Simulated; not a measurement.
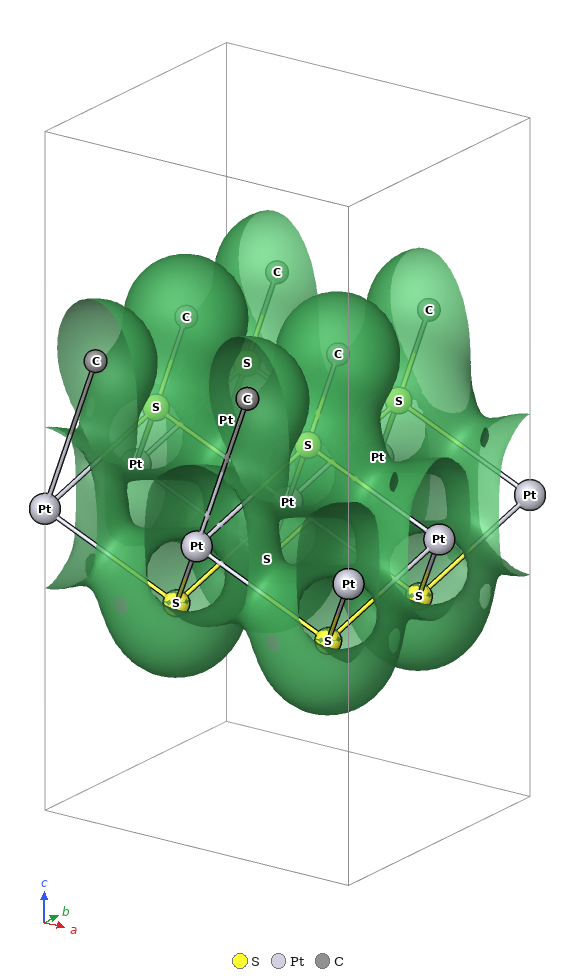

Figure. PtCS$_{2}$ (slab). Isosurface of the valence charge density (pseudo) at 0.4 e/Å³ (green), seen slightly off an axis. Sticks mark near contacts.

A point of a scan over the structure, not its minimum; not relaxed (largest force 1.5 eV/Å); PAW files of the earlier set (soft_1); the program warned that a starting moment wasn't kept; spin-polarised, but the moments vanished.

Level of theory: DFT PBE+D3(BJ), scalar-relativistic, plane waves, PAW.

In a PAW calculation such maps are meaningful between the atoms, not at the nuclei.

How is the density connected at this value?

Answer. At this value the density is joined into sheets; it holds about 80 % of the electrons treated as valence (semicore included). It bridges the sampled C–S (1.63 Å) and Pt–S (2.39 Å) contacts, where the density stays above the isovalue. It is pinched off along the sampled Pt–C (2.64 Å) contacts. On the grid the lowest density along these lines, outside the cores, is 1.6 e/Å³ (C–S, 1.63 Å), 0.66 e/Å³ (Pt–S, 2.39 Å) and 0.32 e/Å³ (Pt–C, 2.64 Å).

Timing: a run of the PBE+D3(BJ) relaxation behind this (4 atoms in its input) needed 3 min on one thread of Intel Xeon Platinum 8488C (Sapphire Rapids), with a peak memory of 0.66 GiB. The host was shared with other jobs. The program was a development build.
